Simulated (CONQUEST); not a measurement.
**Run report: LiH, geometry relaxation (part 2 of 3)**

Continued. System: LiH (Cm, 4 atoms in the cell). Method: Kohn-Sham DFT of a periodic cell, BLYP, PseudoDojo NC PBE, no spin polarisation (CONQUEST 1.3); 6×6×4 k-mesh, methfessel-paxton of 0.05 eV. The structure derives from an entry of the Crystallography Open Database. It belongs to a series of runs on one base structure; here: atoms moved at random by about 0.02 A.

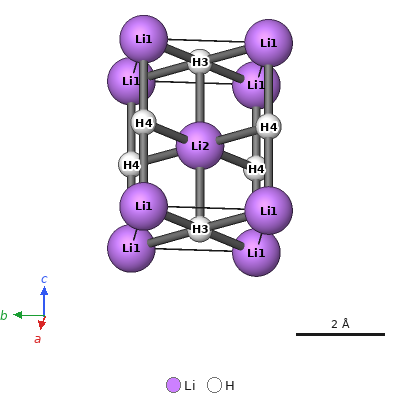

The geometry at step 1 of the log (ball-and-stick view of the cell of the calculation, seen at an oblique angle; atoms are numbered from 1 in the order of the input).

Log, continued:
```
      PulayMixSC: Starting Pulay mixing, A_up =  0.500 A_dn =  0.500
      PulayMixSC: Spin non-polarised calculation.
          Proc:     0 findFermi_fixspin: Warning! Diag.NElecLess >= total number of electrons for spin channel  1 setting it equal to number of electrons, but this is slow and you may want to change it to something smaller.
          Harris-Foulkes Energy            :       -15.625494625502863 Ha
          Free Energy (E-TS)               :       -15.625492377475993 Ha
      PulayMixSC: Pulay iteration     1 residual:              0.49376E-03
          Proc:     0 findFermi_fixspin: Warning! Diag.NElecLess >= total number of electrons for spin channel  1 setting it equal to number of electrons, but this is slow and you may want to change it to something smaller.
          Harris-Foulkes Energy            :       -15.625482749432644 Ha
          Free Energy (E-TS)               :       -15.625480499640618 Ha
      PulayMixSC: Pulay iteration     2 residual:              0.22631E-03
          Proc:     0 findFermi_fixspin: Warning! Diag.NElecLess >= total number of electrons for spin channel  1 setting it equal to number of electrons, but this is slow and you may want to change it to something smaller.
          Harris-Foulkes Energy            :       -15.625479319627164 Ha
          Free Energy (E-TS)               :       -15.625477070180645 Ha
      PulayMixSC: Pulay iteration     3 residual:              0.64224E-05
          Proc:     0 findFermi_fixspin: Warning! Diag.NElecLess >= total number of electrons for spin channel  1 setting it equal to number of electrons, but this is slow and you may want to change it to something smaller.
          Harris-Foulkes Energy            :       -15.625479605567381 Ha
          Free Energy (E-TS)               :       -15.625477354943239 Ha
      PulayMixSC: Pulay iteration     4 residual:              0.13374E-05
          Proc:     0 findFermi_fixspin: Warning! Diag.NElecLess >= total number of electrons for spin channel  1 setting it equal to number of electrons, but this is slow and you may want to change it to something smaller.
          Harris-Foulkes Energy            :       -15.625478950523672 Ha
          Free Energy (E-TS)               :       -15.625476702637364 Ha
      PulayMixSC: Pulay iteration     5 residual:              0.52254E-07
      PulayMixSC: Reached SCF tolerance of  0.52254E-07 after      5 iterations
      | Number of electrons      =         8.000047
      | GS Energy with kT -> 0   =       -15.625477451932801 Ha
      | Free Energy as E-TS      =       -15.625476702637364 Ha
      |* Harris-Foulkes energy   =       -15.625478950523672 Ha
      |* DFT total energy        =       -15.625478950523762 Ha

      force: Forces on atoms (Ha/a0)
      force:  Atom   X              Y              Z
      force:     1  -0.0000679921   0.0001036904   0.0000866093
      force:     2  -0.0000679921   0.0001036904   0.0000866093
      force:     3   0.0000813188  -0.0001238607  -0.0000425841
      force:     4   0.0000813188  -0.0001238607  -0.0000425841

      force: Maximum force :        0.00012386(Ha/a0) on atom         3 in y direction
      force: Force Residual:        0.00015271 Ha/a0
      force: Total stress:         -0.03202267    -0.04872374    -0.02429485 GPa
      force: Average pressure:      0.03501375 GPa

      get_E_and_F: Change in energy during last step of electronic optimisation:  0.65504E-06
      PulayMixSC: Starting Pulay mixing, A_up =  0.500 A_dn =  0.500
      PulayMixSC: Spin non-polarised calculation.
          Proc:     0 findFermi_fixspin: Warning! Diag.NElecLess >= total number of electrons for spin channel  1 setting it equal to number of electrons, but this is slow and you may want to change it to something smaller.
          Harris-Foulkes Energy            :       -15.625479435198059 Ha
          Free Energy (E-TS)               :       -15.625477186376365 Ha
      PulayMixSC: Pulay iteration     1 residual:              0.28601E-04
          Proc:     0 findFermi_fixspin: Warning! Diag.NElecLess >= total number of electrons for spin channel  1 setting it equal to number of electrons, but this is slow and you may want to change it to something smaller.
          Harris-Foulkes Energy            :       -15.625479515014629 Ha
          Free Energy (E-TS)               :       -15.625477265706840 Ha
      PulayMixSC: Pulay iteration     2 residual:              0.13105E-04
          Proc:     0 findFermi_fixspin: Warning! Diag.NElecLess >= total number of electrons for spin channel  1 setting it equal to number of electrons, but this is slow and you may want to change it to something smaller.
          Harris-Foulkes Energy            :       -15.625479414563774 Ha
          Free Energy (E-TS)               :       -15.625477165649716 Ha
      PulayMixSC: Pulay iteration     3 residual:              0.36598E-06
      PulayMixSC: Reached SCF tolerance of  0.36598E-06 after      3 iterations
      | Number of electrons      =         8.000045
      | GS Energy with kT -> 0   =       -15.625477915287735 Ha
      | Free Energy as E-TS      =       -15.625477165649716 Ha
      |* Harris-Foulkes energy   =       -15.625479414563774 Ha
      |* DFT total energy        =       -15.625479414572723 Ha

      force: Forces on atoms (Ha/a0)
      force:  Atom   X              Y              Z
      force:     1  -0.0000471197   0.0000738829   0.0000916004
      force:     2  -0.0000471197   0.0000738829   0.0000916004
      force:     3   0.0000582310  -0.0000932461  -0.0000681468
      force:     4   0.0000582310  -0.0000932461  -0.0000681468

      force: Maximum force :        0.00009325(Ha/a0) on atom         3 in y direction
      force: Force Residual:        0.00012806 Ha/a0
      force: Total stress:         -0.08708602    -0.09861026    -0.08351791 GPa
      force: Average pressure:      0.08973806 GPa

      get_E_and_F: Change in energy during last step of electronic optimisation:  0.10045E-06

      safemin_full: exit after    7 iterations with enthalpy      -15.6254794146 Ha

      Simulation cell dimensions:     5.4000 a0 x     5.3995 a0 x     7.6353 a0

      Atomic coordinates (a0)
         Atom         X         Y         Z  Species
            1    0.0012    5.3974    7.6113        1
            2    2.7012    2.6976    3.7936        1
            3    2.6962    2.7055    7.6216        2
            4    5.3963    0.0057    3.8039        2

    GeomOpt - Iter:    1 MaxF:   0.00009325 Ha/a0 H:     -15.62547941 Ha MaxS:   0.09861026 GPa/
    Force Residual:              0.00012806 Ha/a0
    Maximum force:               0.00009325 Ha/a0
    Force tolerance:             0.00100000 Ha/a0
    Maximum stress:              0.09861026 GPa
    Stress tolerance:            0.20000000 GPa
    Change in stress:            0.57167256 GPa
    Enthalpy change:            -0.00009414 Ha
    Enthalpy tolerance:          0.00001000 Ha

      safemin_full: seeking bracketing triplet of points

      PulayMixSC: Starting Pulay mixing, A_up =  0.500 A_dn =  0.500
      PulayMixSC: Spin non-polarised calculation.
          Proc:     0 findFermi_fixspin: Warning! Diag.NElecLess >= total number of electrons for spin channel  1 setting it equal to number of electrons, but this is slow and you may want to change it to something smaller.
          Harris-Foulkes Energy            :       -15.625483603081172 Ha
          Free Energy (E-TS)               :       -15.625481352052493 Ha
      PulayMixSC: Pulay iteration     1 residual:              0.47346E-04
          Proc:     0 findFermi_fixspin: Warning! Diag.NElecLess >= total number of electrons for spin channel  1 setting it equal to number of electrons, but this is slow and you may want to change it to something smaller.
          Harris-Foulkes Energy            :       -15.625483348274916 Ha
          Free Energy (E-TS)               :       -15.625481098012513 Ha
      PulayMixSC: Pulay iteration     2 residual:              0.22123E-04
          Proc:     0 findFermi_fixspin: Warning! Diag.NElecLess >= total number of electrons for spin channel  1 setting it equal to number of electrons, but this is slow and you may want to change it to something smaller.
          Harris-Foulkes Energy            :       -15.625483007199808 Ha
          Free Energy (E-TS)               :       -15.625480758273399 Ha
      PulayMixSC: Pulay iteration     3 residual:              0.81201E-06
      PulayMixSC: Reached SCF tolerance of  0.81201E-06 after      3 iterations
      | Number of electrons      =         8.000045
      | GS Energy with kT -> 0   =       -15.625481507915536 Ha
      | Free Energy as E-TS      =       -15.625480758273399 Ha
      |* Harris-Foulkes energy   =       -15.625483007199808 Ha
      |* DFT total energy        =       -15.625483007311715 Ha
      get_E_and_F: Change in energy during last step of electronic optimisation:  0.34108E-06
      PulayMixSC: Starting Pulay mixing, A_up =  0.500 A_dn =  0.500
      PulayMixSC: Spin non-polarised calculation.
          Proc:     0 findFermi_fixspin: Warning! Diag.NElecLess >= total number of electrons for spin channel  1 setting it equal to number of electrons, but this is slow and you may want to change it to something smaller.
          Harris-Foulkes Energy            :       -15.625482320702819 Ha
          Free Energy (E-TS)               :       -15.625480069762803 Ha
      PulayMixSC: Pulay iteration     1 residual:              0.47341E-04
          Proc:     0 findFermi_fixspin: Warning! Diag.NElecLess >= total number of electrons for spin channel  1 setting it equal to number of electrons, but this is slow and you may want to change it to something smaller.
          Harris-Foulkes Energy            :       -15.625483092888972 Ha
          Free Energy (E-TS)               :       -15.625480838413516 Ha
      PulayMixSC: Pulay iteration     2 residual:              0.22125E-04
          Proc:     0 findFermi_fixspin: Warning! Diag.NElecLess >= total number of electrons for spin channel  1 setting it equal to number of electrons, but this is slow and you may want to change it to something smaller.
          Harris-Foulkes Energy            :       -15.625482824571174 Ha
          Free Energy (E-TS)               :       -15.625480571125689 Ha
      PulayMixSC: Pulay iteration     3 residual:              0.80865E-06
      PulayMixSC: Reached SCF tolerance of  0.80865E-06 after      3 iterations
      | Number of electrons      =         8.000047
      | GS Energy with kT -> 0   =       -15.625481322274183 Ha
      | Free Energy as E-TS      =       -15.625480571125689 Ha
      |* Harris-Foulkes energy   =       -15.625482824571174 Ha
      |* DFT total energy        =       -15.625482824684621 Ha
      get_E_and_F: Change in energy during last step of electronic optimisation:  0.26832E-06

      safemin_full: Interpolating minimum

      PulayMixSC: Starting Pulay mixing, A_up =  0.500 A_dn =  0.500
      PulayMixSC: Spin non-polarised calculation.
          Proc:     0 findFermi_fixspin: Warning! Diag.NElecLess >= total number of electrons for spin channel  1 setting it equal to number of electrons, but this is slow and you may want to change it to something smaller.
          Harris-Foulkes Energy            :       -15.625484816557066 Ha
          Free Energy (E-TS)               :       -15.625482562156449 Ha
      PulayMixSC: Pulay iteration     1 residual:              0.26919E-04
          Proc:     0 findFermi_fixspin: Warning! Diag.NElecLess >= total number of electrons for spin channel  1 setting it equal to number of electrons, but this is slow and you may want to change it to something smaller.
          Harris-Foulkes Energy            :       -15.625484231990452 Ha
          Free Energy (E-TS)               :       -15.625481979962212 Ha
      PulayMixSC: Pulay iteration     2 residual:              0.12544E-04
          Proc:     0 findFermi_fixspin: Warning! Diag.NElecLess >= total number of electrons for spin channel  1 setting it equal to number of electrons, but this is slow and you may want to change it to something smaller.
          Harris-Foulkes Energy            :       -15.625483933175639 Ha
          Free Energy (E-TS)               :       -15.625481682393785 Ha
      PulayMixSC: Pulay iteration     3 residual:              0.46068E-06
      PulayMixSC: Reached SCF tolerance of  0.46068E-06 after      3 iterations
      | Number of electrons      =         8.000046
      | GS Energy with kT -> 0   =       -15.625482432654403 Ha
      | Free Energy as E-TS      =       -15.625481682393785 Ha
      |* Harris-Foulkes energy   =       -15.625483933175639 Ha
      |* DFT total energy        =       -15.625483933209699 Ha

      force: Forces on atoms (Ha/a0)
      force:  Atom   X              Y              Z
      force:     1   0.0000403427  -0.0000575469   0.0001061668
      force:     2   0.0000403427  -0.0000575469   0.0001061668
      force:     3  -0.0000140676   0.0000218746   0.0000874894
      force:     4  -0.0000140676   0.0000218746   0.0000874894

      force: Maximum force :        0.00010617(Ha/a0) on atom         1 in z direction
      force: Force Residual:        0.00011077 Ha/a0
      force: Total stress:         -0.00240539     0.00287358    -0.01220533 GPa
      force: Average pressure:      0.00391238 GPa

      get_E_and_F: Change in energy during last step of electronic optimisation:  0.29881E-06

      safemin_full: exit after    3 iterations with enthalpy      -15.6254839332 Ha

      Simulation cell dimensions:     5.4048 a0 x     5.4051 a0 x     7.6416 a0

      Atomic coordinates (a0)
         Atom         X         Y         Z  Species
            1    5.4030    0.0024    7.6264        1
            2    2.7007    2.7050    3.8056        1
            3    2.7022    2.7026    7.6214        2
            4    5.4045    0.0001    3.8006        2

    GeomOpt - Iter:    2 MaxF:   0.00010617 Ha/a0 H:     -15.62548393 Ha MaxS:   0.01220533 GPa/
    Force Residual:              0.00011077 Ha/a0
    Maximum force:               0.00010617 Ha/a0
    Force tolerance:             0.00100000 Ha/a0
    Maximum stress:              0.01220533 GPa
    Stress tolerance:            0.20000000 GPa
    Change in stress:            0.08235295 GPa
    Enthalpy change:            -0.00000452 Ha
    Enthalpy tolerance:          0.00001000 Ha

    GeomOpt converged in    2 iterations
    full_cg_run: Maximum stress below threshold:            0.01220533 GPa
    full_cg_run: Maximum force below threshold:             0.00010617 Ha/a0

    BIBLIOGRAPHY: Please consider citing the following references in the conquest.bib file

    CONQUEST:         Bowler2002pt, Miyazaki2004, Nakata2020
    Basis:            Bowler2019
    DM:               Bowler:2006xr
    Pseudopotentials: Hamann2013, Bowler2019
    Cell optimisation:Pfrommer1997
    XC references from LibXC:
      C. Lee, W. Yang, and R. G. Parr.,  Phys. Rev. B 37, 785 (1988)

    Warnings written to file Conquest_warnings; please check
```

File coords.dat:
```
    5.4431661335     0.0000000000     0.0000000000
    0.0000000000     5.4431661335     0.0000000000
    0.0000000000     0.0000000000     7.6977993687
4
  0.0028245000   0.9955295000   0.9983235000 1 T T T
  0.5028245000   0.4955295000   0.4983235000 1 T T T
  0.4962875000   0.5056965000   0.9963695000 2 T T T
  0.9962875000   0.0056965000   0.4963695000 2 T T T
```

Trajectory as extended XYZ (Å, eV, eV/Å), 3 frames, from step=0 to step=2:
```
4
Lattice="2.8804 0.0000 0.0000 0.0000 2.8804 0.0000 0.0000 0.0000 4.0735" Properties=species:S:1:pos:R:3:forces:R:3 step=0 energy=-425.18839
Li    0.0081    2.8675    4.0667   -0.0154   0.0240  -0.0062
Li    1.4483    1.4273    2.0299   -0.0154   0.0240  -0.0062
H     1.4295    1.4566    4.0587    0.0178  -0.0273   0.0076
H     2.8697    0.0164    2.0220    0.0178  -0.0273   0.0076
4
Lattice="2.8576 0.0000 0.0000 0.0000 2.8573 0.0000 0.0000 0.0000 4.0404" Properties=species:S:1:pos:R:3:forces:R:3 step=1 energy=-425.19096
Li    0.0006    2.8562    4.0277   -0.0024   0.0038   0.0047
Li    1.4294    1.4275    2.0075   -0.0024   0.0038   0.0047
H     1.4268    1.4317    4.0332    0.0030  -0.0048  -0.0035
H     2.8556    0.0030    2.0130    0.0030  -0.0048  -0.0035
4
Lattice="2.8601 0.0000 0.0000 0.0000 2.8602 0.0000 0.0000 0.0000 4.0438" Properties=species:S:1:pos:R:3:forces:R:3 step=2 energy=-425.19108
Li    2.8592    0.0013    4.0357    0.0021  -0.0030   0.0055
Li    1.4291    1.4314    2.0138    0.0021  -0.0030   0.0055
H     1.4299    1.4302    4.0331   -0.0007   0.0011   0.0045
H     2.8600    0.0000    2.0112   -0.0007   0.0011   0.0045
```

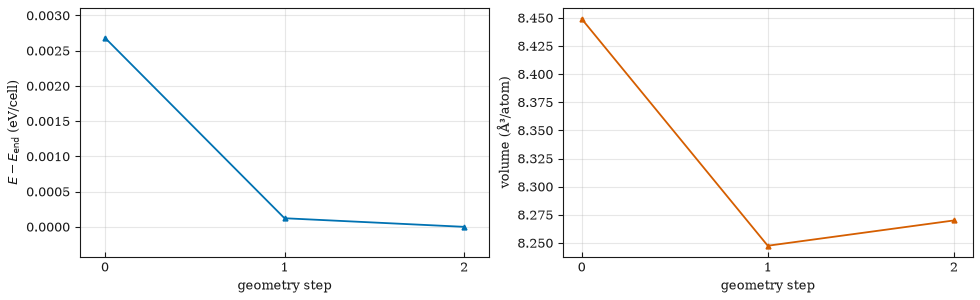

Progress of the relaxation, step by step (steps are counted from 0).

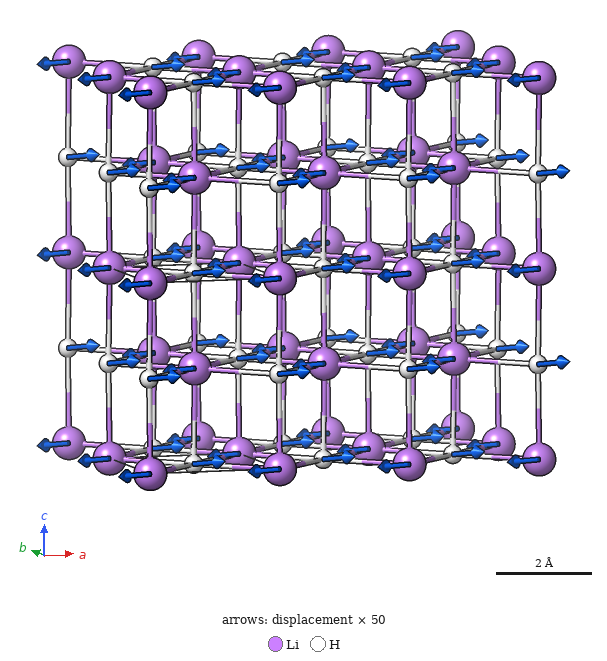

The starting structure with the displacements (without the part carried along by the change of the cell) as blue arrows, magnified 50 times (ball-and-stick view of the cell of the calculation, repeated 3 × 2 × 2, seen slightly off an axis). The largest moves relative to the cell, 0.018 Å, are those of Li1, Li2, H3 and H4. By element the largest moves are Li 0.018 Å, H 0.018 Å. The volume changes by −2.1 %, with a = b 2.880 → 2.860 Å (−0.7 %), c 4.074 → 4.044 Å (−0.7 %). Among the contacts that change: Li1–H3 2.071 → 2.021 Å, Li1–H4 2.045 → 2.025 Å. The space group (tolerance 0.01 Å) goes from Cm (No. 8) to Fm-3m (No. 225). Over 2 geometry steps the energy falls by 2.7 meV per cell of the calculation. The largest force component goes from 0.027 to 0.0055 eV/Å. (Atoms are counted from 1 in the order of the input.)

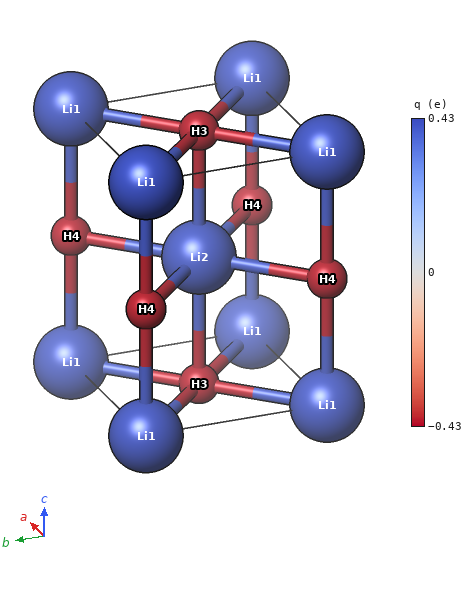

Mulliken charges, as the colour of each atom (ball-and-stick view of the cell of the calculation, seen at an oblique angle; atoms are numbered from 1 in the order of the input). By element: Li +0.41 and H −0.41 e.

This output came from the following input.

The input:
```
IO.Title LiH
IO.Coordinates coords.dat
IO.FractionalAtomicCoords T
IO.Iprint 2
IO.Iprint_init 1
General.NumberOfSpecies 2
General.PseudopotentialType hamann
General.FunctionalType -106131
General.DifferentFunctional T
AtomMove.TypeOfRun cg
Grid.GridCutoff 120
DM.SolutionMethod diagon
Diag.MPMesh T
Diag.GammaCentred T
Diag.MPMeshX 6
Diag.MPMeshY 6
Diag.MPMeshZ 4
Diag.kT 0.00183747
minE.SCTolerance 1e-6
Diag.SmearingType 1
Diag.MPOrder 1
SC.MaxIters 100
IO.AtomChargeOutput T
AtomMove.NumSteps 25
AtomMove.WriteExtXYZ T
AtomMove.OutputFreq 1
AtomMove.WriteXSF F
AtomMove.MaxForceTol 1e-3
AtomMove.OptCell T
AtomMove.OptCellMethod 3
AtomMove.StressTolerance 0.2
AtomMove.CGLineMin safe
%block ChemicalSpeciesLabel
1 6.940 Li
2 1.010 H
%endblock
```

Run as:
```bash
Conquest
```
